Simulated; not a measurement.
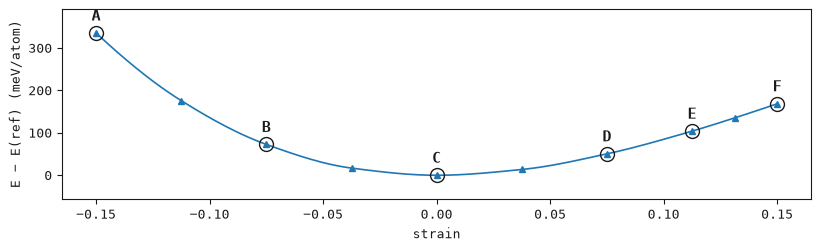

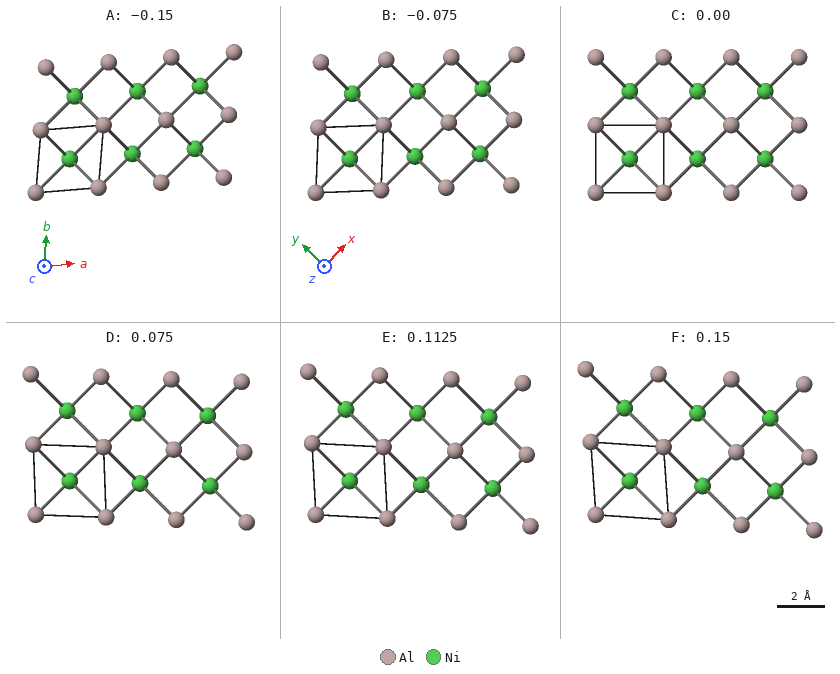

Crystalline AlNi (P4/mmm): the cell is strained along y alone, with the atoms kept at their fractional coordinates. x, y and z are the Cartesian axes of the input. The lettered frames are marked on the plot. Style: ball-and-stick. Shown: the cell of the calculation, repeated 3 × 2 × 2 with one cell outlined, along the c axis.

Computed with DFT PBE, scalar-relativistic, plane waves, PAW. (plane-wave cutoff 420 eV; k-point mesh 20 × 20 × 20; occupations gaussian; smearing width 0.15 eV; no spin polarisation). Energies (free energies at the smearing named) are counted from the relaxed crystal.

### What does the scan show?

Of the computed points the lowest is at the strain 0.00, 0 meV/atom. The end points stand at 336 meV/atom (−0.15) and 169 meV/atom (0.15). The distortion takes the space group from P4/mmm to Cmmm. At the strain −0.15 the cell of the drawing goes a 2.889 → 2.681 Å, b 2.889 → 2.681 Å, γ 90.0° → 80.7°.

The computed points:

| strain | E − E(ref) (meV/atom) |
| --- | --- |
| −0.1500 | 336 |
| −0.1125 | 176 |
| −0.0750 | 73 |
| −0.0375 | 17 |
| 0.0000 | 0 |
| 0.0375 | 14 |
| 0.0750 | 50 |
| 0.1125 | 104 |
| 0.1312 | 135 |
| 0.1500 | 169 |

Time and hardware: 10 of the runs behind this (PBE single point; inputs of 2 atoms) needed 12 to 21 s of wall time each (median 17 s), on one thread of AMD EPYC 7R43 (Zen 3). Launch command: `dft run input.yaml --threads 1 --pin off --max-ram 2560MiB --backend cpu --events-out ev --progress --plain --runs-dir out`. The hosts were shared, and the program was a development build.
